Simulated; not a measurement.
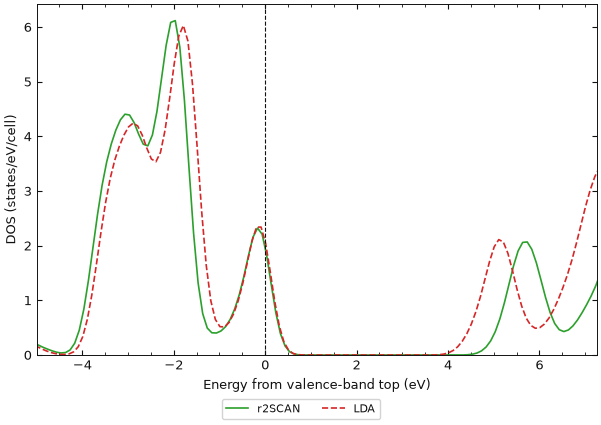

Total densities of states of fluorite-type PbF$_{2}$, space group Fm-3m, 3 atoms in the primitive cell (cubic a = 5.927 Å), by two methods on the same cell. The DOS curves are built from the levels of the k mesh with Gaussians 0.55 eV wide, which also blur the band edges; ripples of that width can come from the mesh. Each is counted from its own valence-band top.

Question: How do the methods compare?

Answer: r2SCAN gives a gap of 4.93 eV and LDA gives a gap of 4.26 eV. In the window shown, the tallest filled peak lies at −2.0 eV in r2SCAN and −1.8 eV in LDA.

Settings. r2SCAN: built-in PAW, no spin polarisation, no spin-orbit coupling, 8×8×8 k mesh, 500 eV cutoff, Fermi-Dirac smearing of 0.05 eV. LDA: built-in PAW, no spin polarisation, no spin-orbit coupling, 8×8×8 k mesh, 420 eV cutoff, Fermi-Dirac smearing of 0.05 eV.

Gaps are the smallest over all k points computed. The cell is at −5 GPa in LDA and −0 GPa in r2SCAN. Spin-orbit coupling is left out, which matters for Pb. The PAW data sets were made with another functional.

Wall-clock times with 3 atoms in the input: LDA band structure, 5.4 s; r2SCAN band structure, 9.6 s. They ran on 2 threads of AMD EPYC 7R43 (Zen 3). Each time covers all that its run computed. The hosts were shared, so the times are rough. The program was a development build.
